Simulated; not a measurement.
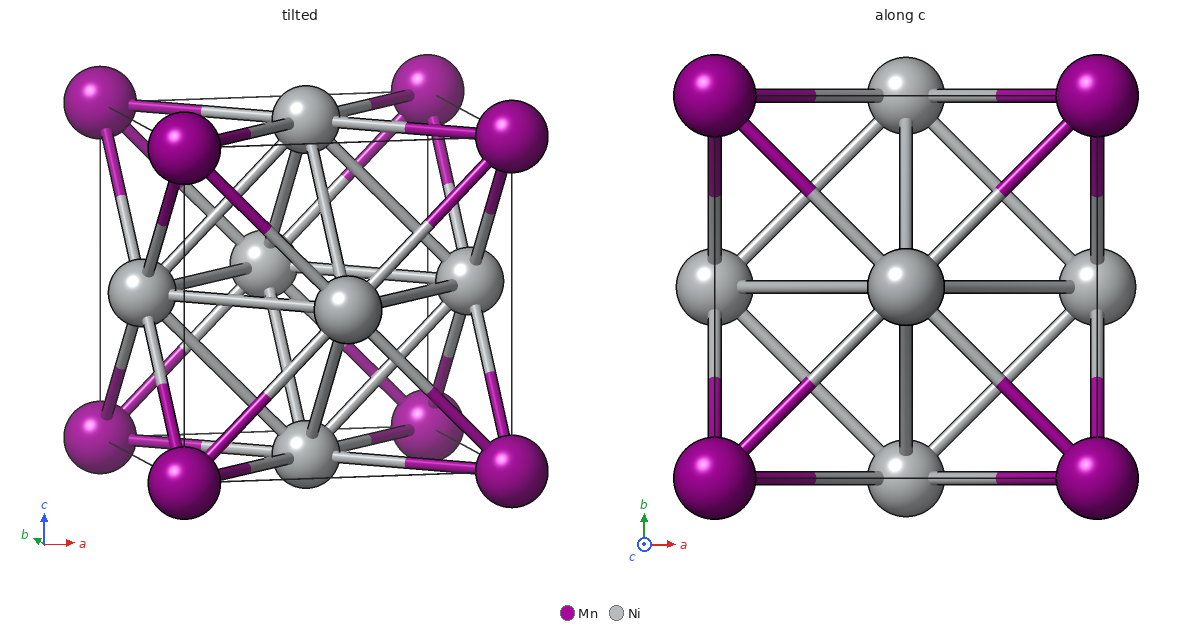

The structure above is drawn in ball-and-stick style and viewed slightly off an axis and along the c axis. The box is the conventional unit cell; atoms on or close to its faces, edges and corners are drawn wherever they repeat. Cell: a = 3.50 Å, b = 3.50 Å, c = 3.50 Å, α = 90.00°, β = 90.00°, γ = 90.00°.

The model was built from a structure as deposited in the Crystallography Open Database. Earlier steps of the study, as a rule a relaxation of our own, may have changed the cell and positions, so they can lie some per cent off the listed ones. It was run through an electronic-structure code as a DFT input.

Q: Summary of the structure:

A: Chemical formula MnNi3. The symmetry is that of Pm-3m (No. 221), on a primitive cubic lattice. In terms of structure types, this is Cu₃Au (L1₂) type. Content of the cell: 1 Mn, 3 Ni (Z = 1). The coordination shell of Mn holds twelve Ni in a cuboctahedral arrangement at about 2.5 Å. About every Ni there are eight Ni and four Mn in a cuboctahedral arrangement (about 2.5 Å to Ni, 2.5 Å to Mn). The bonds build a three-dimensional framework.

Theory: DFT PBEsol, scalar-relativistic, plane waves, PAW. Numerical settings: a 420 eV plane-wave basis, a 12×12×12 sampling of the Brillouin zone, Gaussian smearing of 0.1 eV, collinear spins.

Q: Which atoms carry magnetic moments in this run, and how do they order?

A: The state reached is ferromagnetic. Sizes: Mn 3.0 μB and Ni 0.5 μB; net moment 4.6 μB in the run's cell of 4 atoms.

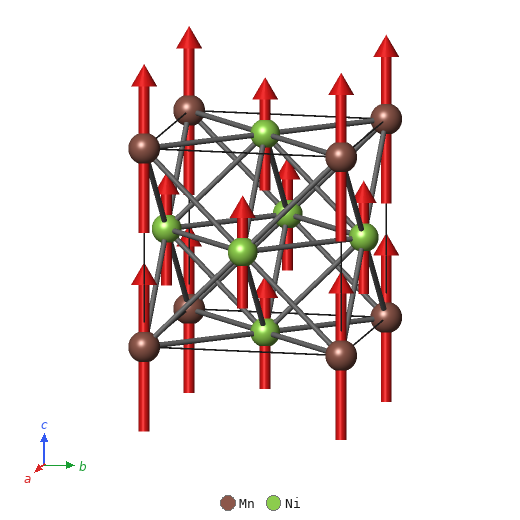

Site moments above 0.25 μB as arrows, small induced ones on non-metal atoms left out (red along the largest or up, blue against, purple across). The run's cell of 4 atoms is drawn.

Q: Classify it as metallic or gapped, with the value.

A: A metal: bands cross the Fermi level.

Q: How are the electrons shared out in a Bader analysis?

A: Mn +0.56 e; Ni -0.19 e.

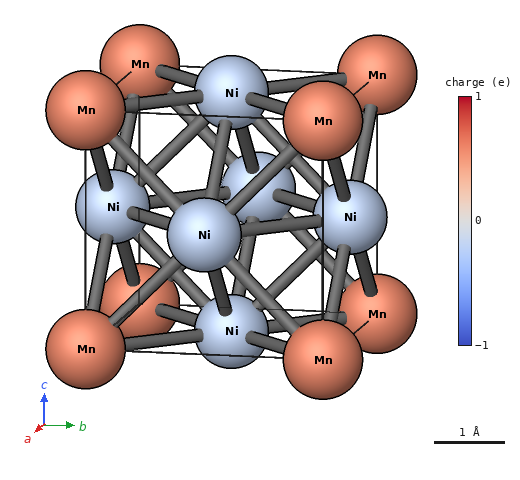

The atoms coloured by those charges. The run's cell of 4 atoms is drawn.

Q: Does the calculation find this structure at rest?

A: Yes. All forces vanish to within 0.01 eV/Å. The pressure is 0.0 GPa, close to zero.

A run of the calculation behind this (4 atoms in its input, 2 SCF iterations) took 78 s of wall time on one thread of Arm Neoverse V1, with a peak memory of 0.58 GiB. Command: `dft run input.yaml --threads 1 --pin off --max-ram 2560MiB --backend cpu --events-out ev --progress --plain --runs-dir out`. The host was shared, and the program was a development build.
